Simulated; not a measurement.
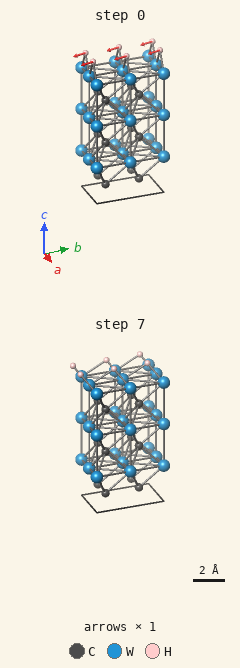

The structure of a slab of composition HW₃C₃ (cut from the P-6m2 phase) before (top) and after (bottom) a constrained relaxation, at one scale. The red arrows give the displacements, at their true length.

A ball-and-stick model of the 2 × 2 repeat of the cell, outlined in the plane, without the vacuum, seen slightly off an axis.

Case: H put at a bridge W-W site. The slab is the (0 0 1) face of WC with H on it. 3 atoms are held fixed.

Level of theory: DFT PBEsol, scalar-relativistic, plane waves, PAW.

Input
```yaml
crystal:
  lattice:
    - [2.898413667, 0.0, 0.0]
    - [-1.4492068335, 2.5100998663, 0.0]
    - [0.0, 0.0, 26.069029759]
  atoms:
    - { symbol: C, position: [0.6666666667, 0.3333333333, 0.3260573976] }
    - { symbol: W, position: [0.0, 0.0, 0.380290561] }
    - { symbol: C, position: [0.6666666667, 0.3333333333, 0.4345237245] }
    - { symbol: W, position: [0.0, 0.0, 0.4885334786] }
    - { symbol: C, position: [0.6666666667, 0.3333333333, 0.5438983226] }
    - { symbol: W, position: [0.0, 0.0, 0.5957337303] }
    - { symbol: H, position: [0.5, 1.0, 0.6448341384] }
basis:
  ecutwfc: 420
kpoints:
  mp_grid: { grid: [12, 12, 1] }
hamiltonian:
  xc: pbesol
scf:
  occupations: { method: gaussian, width: 0.1 }
output:
  forces: true
  eigenvalues: true
relax:
  adjacent_minimum: "off"
  f_tol: 0.03
  max_steps: 70
  constraints: [{ sites: [0, 1, 2] }]
efield:
  axis: 3
  dipole_correction: true
  ramp_width: 0.04
```

Command:
```bash
dft run input.yaml --threads 2 --pin off --max-ram 5120MiB --backend cpu --events-out ev --progress --plain --runs-dir out
```

Q: What changed between the two?

A: Over 6 accepted moves (7 points after the start) the energy falls by 0.233 eV per cell of the calculation. The largest force component left free by the constraints goes from 0.24 to 0.012 eV/Å. 1 step only repeated the SCF at the same geometry. The atom that moves furthest is H7 (0.87 Å at 75° to the normal (−c side)). By element the largest moves are H 0.87 Å, C 0.01 Å, W 0.01 Å. The cell doesn't change. Among the contacts that change: W6–H7 2.818 → 1.972 Å, W6–H7 (another image) 1.934 → 1.973 Å, C5–W6 2.151 → 2.161 Å, W4–W6 2.795 → 2.804 Å. Among the angles between lasting bonds that change: W6–H7–W6 97.1° → 94.5°. Cost: 52 s on 2 threads of Intel(R) Xeon(R) 6975P-C (Granite Rapids), with other jobs on the host, peak memory 0.61 GiB.

Limits of the set-up: the periodic images lie only 2.9 Å apart, so the values are limited by the cell's size.
